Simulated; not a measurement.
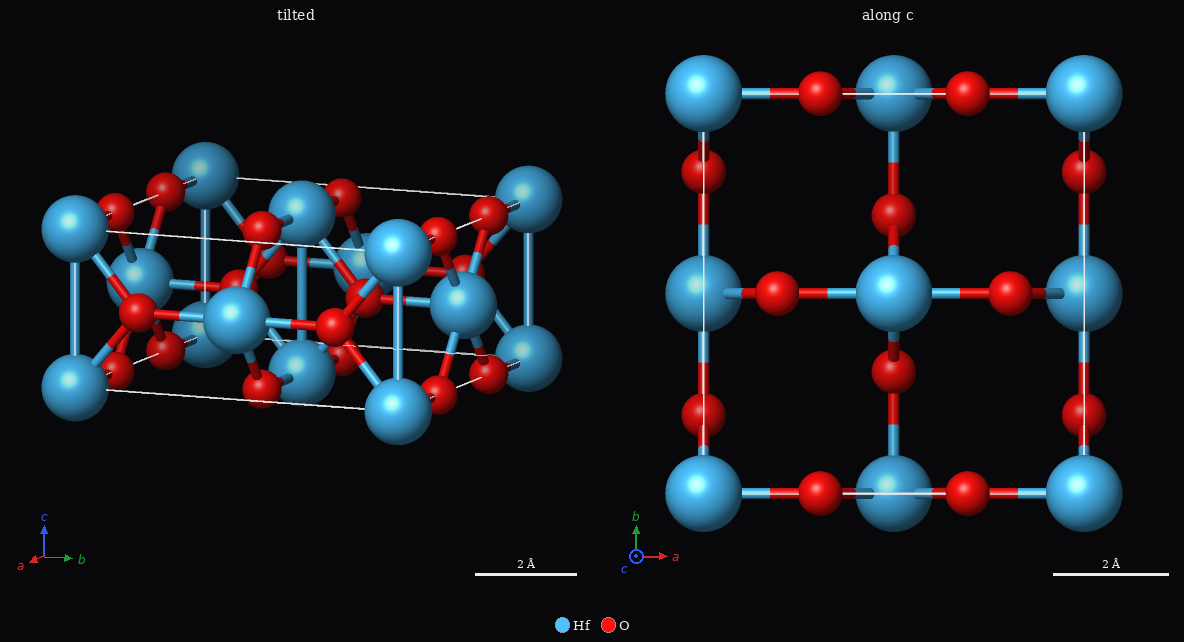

The figure gives a ball-and-stick picture of the atoms, viewed slightly off an axis and along the c axis. The conventional unit cell is drawn as a box.

HfO₂, space group Cmmm (No. 65), a = 6.671 Å, b = 7.014 Å, c = 3.220 Å, α = 90.00°, β = 90.00°, γ = 90.00°. Origin of the cell: a structure listed in the Materials Project. The cell was then strained or its atoms displaced on purpose. It was run through an electronic-structure code as a DFT input.

This one geometry was computed with an electronic-structure code (DFT, plane waves, PAW) at three levels of theory: PBE, HSE06 and r2SCAN. It was relaxed with r2SCAN and then strained.

> Which level gives the highest pressure at this volume, and what does that say about its equilibrium volume?

Highest: PBE (5.7 GPa), which points to the largest equilibrium volume. Lowest, with the smallest volume: HSE06 (1.1 GPa) and r2SCAN (0.7 GPa). Levels within 0.5 GPa of each other can't be told apart.

> How does the band gap change with the level of theory?

PBE: a gap of 3.96 eV, direct; r2SCAN: a gap of 4.51 eV, direct; HSE06: a gap of 5.61 eV, direct.

> Collect the results in a table.

| level | cutoff (eV) | k-mesh of the run's cell | gap (eV) | pressure (GPa) |
| --- | --- | --- | --- | --- |
| PBE | 420 | 6×6×8 | 3.96 | 5.7 |
| HSE06 | 420 | 4×4×4 | 5.61 | 1.1 |
| r2SCAN | 500 | 6×6×8 | 4.51 | 0.7 |

Gaps are taken on the k-mesh, the band path or extra points of each run.

Wall times with 6 atoms in the input: PBE single point, 1.4 s; r2SCAN single point, 2.9 s; HSE06 single point, 27 s. They ran on 4 threads of AMD EPYC 9R45 (Zen 5). Launch command: `dft run input.yaml --threads 4 --pin off --max-ram 4608MiB --backend cpu --events-out ev --progress --plain --runs-dir out`. This isn't a like-for-like benchmark. The hosts were shared, so the times are rough. The program was a development build.
